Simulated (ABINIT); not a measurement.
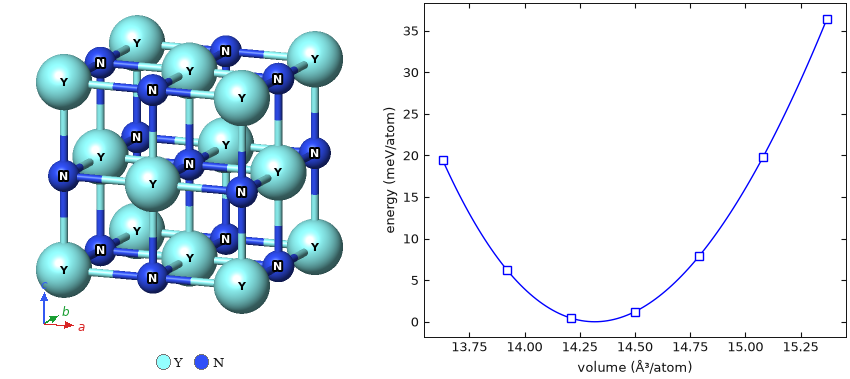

Plotted: energy against volume for YN, space group Fm-3m (No. 225). The conventional cell is drawn beside the plot.

Cell as given: a = 3.449 Å, b = 3.449 Å, c = 3.449 Å, α = 60.00°, β = 60.00°, γ = 60.00°; 2 atoms.

Computed with ABINIT 10.8.3: plane-wave DFT, no spin polarisation; energies at scaled volumes of the given cell, shape and fractions fixed, counted from the fit's minimum, third-order Birch-Murnaghan fit. Level: PBEsol.

k mesh 9×9×9; occupations Fermi–Dirac; smearing width 0.05 eV; potentials JTH PAW PBE v2.0; wave cutoff 707.5 eV; program settings ecut fine grid 1306.15 eV.

Give the values behind the plot as a table.

```csv
volume (Å³/atom),energy (meV/atom)
13.63,19.40
13.92,6.24
14.21,0.44
14.50,1.22
14.79,7.88
15.08,19.80
15.37,36.47
```

Keep in mind: pressures at fixed basis lie under the slope of the energies.

Time and hardware: the PBEsol equation of state behind this (2 atoms in its input) took 1.7 min on one thread of Intel Xeon 6975P-C (Granite Rapids). Command: `abinit run.abi > log 2>&1`. The host was shared with other jobs.
